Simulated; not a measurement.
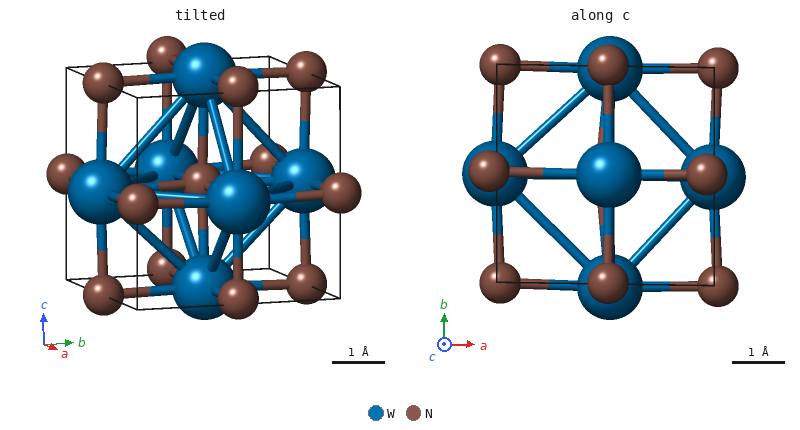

View slightly off an axis and along the c axis, drawn as a ball-and-stick model. The lines enclose the simulation cell; boundary atoms appear with their images.

Here is the input:
```yaml
crystal:
  lattice:
    - [4.2281827962, -0.0324457881, -0.0075022376]
    - [-0.0324457881, 4.2344443527, 0.0026660012]
    - [-0.0075022376, 0.0026660012, 4.2009798088]
  atoms:
    - { symbol: W, position: [0.5159941117, 0.5006839468, 0.0113083554] }
    - { symbol: W, position: [-0.0063956843, 0.4980918366, 0.4814291794] }
    - { symbol: W, position: [0.521331755, -0.0135062945, 0.4888974179] }
    - { symbol: "N", position: [0.474617485, 0.5033203852, 0.4971917525] }
    - { symbol: "N", position: [0.5119675178, 0.0039481127, 0.0003861868] }
    - { symbol: "N", position: [-0.0345711735, 0.509620697, 0.0200087136] }
    - { symbol: "N", position: [0.0170559883, -0.0021586838, 0.5007783944] }
basis:
  ecutwfc: 420
kpoints:
  mp_grid: { grid: [10, 10, 10] }
hamiltonian:
  xc: pbe
scf:
  occupations: { method: gaussian, width: 0.15 }
output:
  forces: true
  stress: true
  eigenvalues: true
```
Run as:
```sh
dft run input.yaml --threads 2 --pin off --max-ram 5120MiB --backend cpu --events-out ev --progress --plain --runs-dir out
```

Run with DFT PBE, scalar-relativistic, plane waves, PAW and these settings: plane waves up to 420 eV, a 10×10×10 sampling of the Brillouin zone, Gaussian smearing of 0.15 eV, no spin polarisation.

**What does the calculation say: metal or gapped?**

A metal: bands cross the Fermi level.

**How far is the cell from zero pressure?**

The computed pressure is 5.1 GPa (compressed: it would expand). The stress isn't hydrostatic: its largest component is 10.0 GPa in size.

Provenance: a structure as deposited in the Crystallography Open Database. The cell was then strained or its atoms displaced on purpose. The program was used for an electronic-structure calculation on it.

At this level of theory the run's own cell isn't at rest (compressed, at 5 GPa and force components up to 3.2 eV/Å), so its distances can differ from those at equilibrium, the more so the softer the solid.

Time and hardware: the PBE single point behind this (7 atoms in its input) took 27 s (wall time) on 2 threads of Intel Xeon 6975P-C (Granite Rapids), with a peak memory of 1.2 GiB. The host was shared, so the time is rough. The program was a development build.
